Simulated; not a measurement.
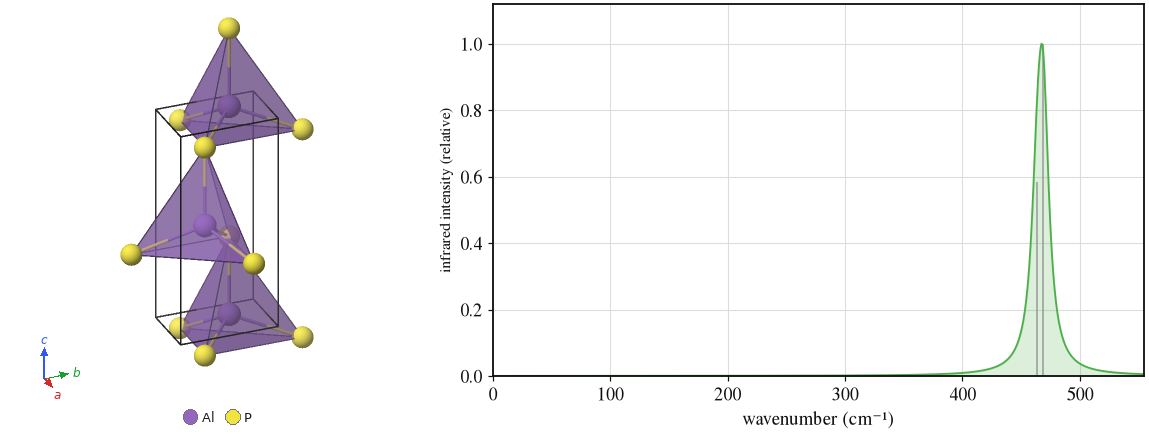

**Figure.** Infrared spectrum of the zone-centre phonons for AlP, space group P6_3mc (No. 186). Lines are broadened by Lorentzians of 12 cm⁻¹ full width; the spectrum is scaled to its strongest line. These are zero-field (TO) frequencies; inactive modes don't show. The conventional cell is drawn beside the plot.

The strongest infrared line is at 468.8 cm⁻¹, followed by 463.8 (58 % of it).

Method: infrared-active and silent optical phonons at the zone centre of an insulator with atoms at rest in the given cell, intensity summed over the level, zero macroscopic field, imaginary frequencies are negative, field response on a mesh refined by the program; PAW. Level: PBE, no spin polarisation.

```
    setting    value
wave cutoff   420 eV
     k mesh  12×12×6
occupations    fixed
   pressure    8 GPa
```

Starting cell:
```
CELL_PARAMETERS angstrom
3.78205 0.00000 0.00000
-1.89102 3.27535 0.00000
0.00000 0.00000 6.21456
ATOMIC_POSITIONS crystal
Al 0.33333 0.66667 0.00026
Al 0.66667 0.33333 0.50026
P 0.33333 0.66667 0.37474
P 0.66667 0.33333 0.87474
```

Run time: the PBE phonon run behind this needed 3.8 min on one thread of Arm Neoverse V1, with a peak memory of 1.1 GiB. Launch command: `dft run input.yaml --threads 1 --pin off --max-ram 3072MiB --backend cpu --events-out ev --progress --plain --runs-dir out`. The host was shared with other jobs. The program was a development build.
